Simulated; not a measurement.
System: InP (space group P6_3mc).

Calculation: plane-wave DFT, spinors without magnetism; energies at scaled volumes of the given cell, shape and fractions fixed, counted from the fit's minimum, third-order Birch-Murnaghan fit. All runs: no spin polarisation.

k mesh 7×7×4; occupations Fermi–Dirac; smearing width 0.05 eV; potentials built-in PAW.

Settings that differ: PBEsol + spin-orbit: density cutoff 1680 eV, wave cutoff 420 eV; r2SCAN + spin-orbit: density cutoff 2000 eV, wave cutoff 500 eV.

Predict the energy against volume, with one curve for each functional. The cases: PBEsol + spin-orbit; r2SCAN + spin-orbit.

The fitted equilibrium volumes, smallest first, are PBEsol + spin-orbit 25.346, r2SCAN + spin-orbit 25.734 Å³/atom. The fitted bulk moduli, smallest first, are PBEsol + spin-orbit 66.8, r2SCAN + spin-orbit 68.3 GPa.

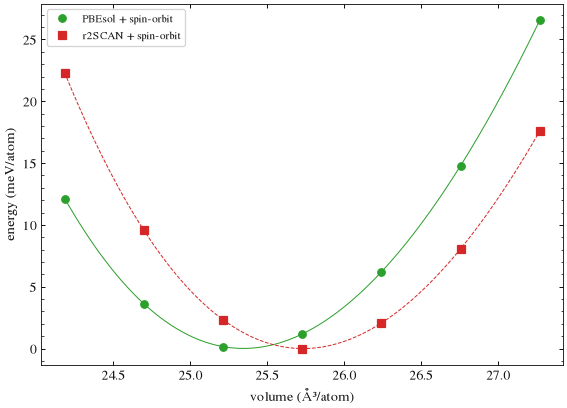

Caveats: the atomic fractions, and in a volume scan the shape, are frozen while scaling, which makes layered, chain and framework solids too stiff.

Cost: 16 timed runs behind this (inputs of 4 atoms) needed 26 s to 4.4 min of wall time each (median 34 s), on 2 threads of Arm Neoverse V1 or Intel Xeon at 2.5 GHz (Skylake/Cascade Lake). The hosts were shared, and the program was a development build.
